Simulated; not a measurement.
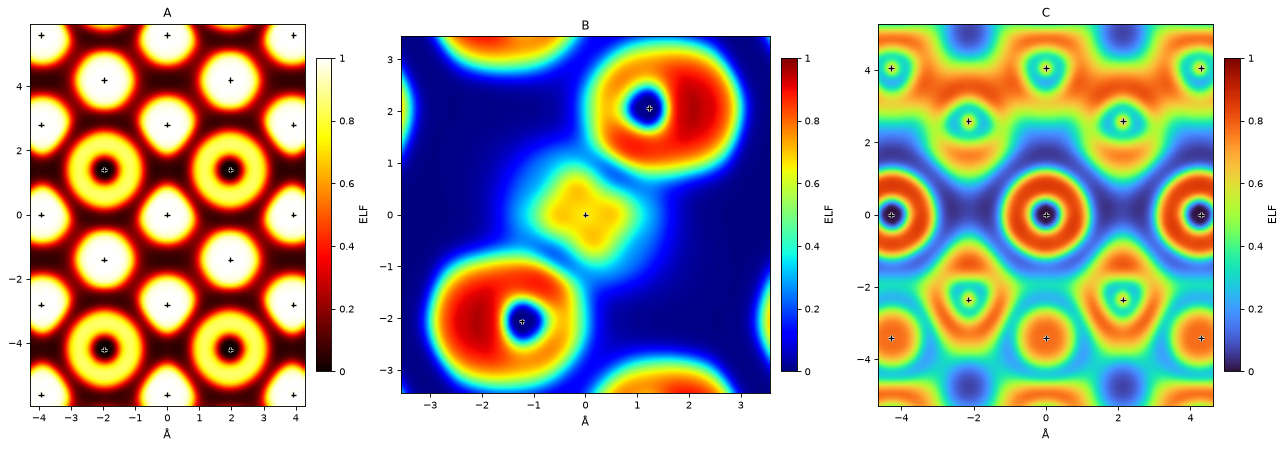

The electron localisation function of 3 systems, each on a plane through atoms (crosses mark nuclei in the plane).

Level of theory: DFT PBE, spin-orbit coupling, plane waves, PAW.

System 1: LaSi$_{3}$Rh, the (010) plane of the conventional cell. Space group I4mm; a structure from a database of computed crystals, not necessarily the ambient phase; started from the LaSi3Rh prototype, which need not be the ambient phase.

```
CELL_PARAMETERS angstrom
4.28589 0.00000 0.00000
0.00000 4.28589 0.00000
0.00000 0.00000 9.87616
ATOMIC_POSITIONS crystal
La 0.00000 0.00000 0.00005
La 0.50000 0.50000 0.50005
Rh 0.00000 0.00000 0.65423
Rh 0.50000 0.50000 0.15423
Si 0.00000 0.00000 0.41114
Si 0.50000 0.50000 0.91114
Si 0.50000 0.00000 0.26229
Si 0.00000 0.50000 0.76229
Si 0.00000 0.50000 0.26229
Si 0.50000 0.00000 0.76229
```

System 2: PtS$_{2}$, the (110) plane of the conventional cell. Space group P-3m1; started from the PtS2 prototype.

System 3: LaH$_{3}$, the (010) plane of the conventional cell. Space group I4/mmm; a structure from a database of computed crystals, not necessarily the ambient phase; started from the LaH3 prototype, which need not be the ambient phase.

Which map belongs to which system?

Answer. Panel A is system 3, LaH$_{3}$: the plane holds H and La. La–H (2.41 Å): the ELF climbs to about 1 towards the hydrogen. Panel B is system 2, PtS$_{2}$: the plane holds Pt and S. Pt–S (2.40 Å): the ELF peaks at about 0.90 in the valence shell of S, 0.8 Å from its nucleus, and is about 0.45 at the midpoint. Panel C is system 1, LaSi$_{3}$Rh: the plane holds La, Rh and Si. Si–Rh (2.39 Å): the ELF peaks at about 0.80 in the valence shell of Si, 0.8 Å from its nucleus, and is about 0.45 at the midpoint.

Cost: 3 timed runs behind this (inputs of 3 to 5 atoms) took 44 s to 4.5 min of wall time each, on 4 threads of Arm Neoverse V2. Launch command: `dft run input.yaml --threads 4 --pin off --max-ram 7168MiB --backend cpu --events-out ev --progress --plain --runs-dir out`. The hosts were shared with other jobs. The program was a development build.
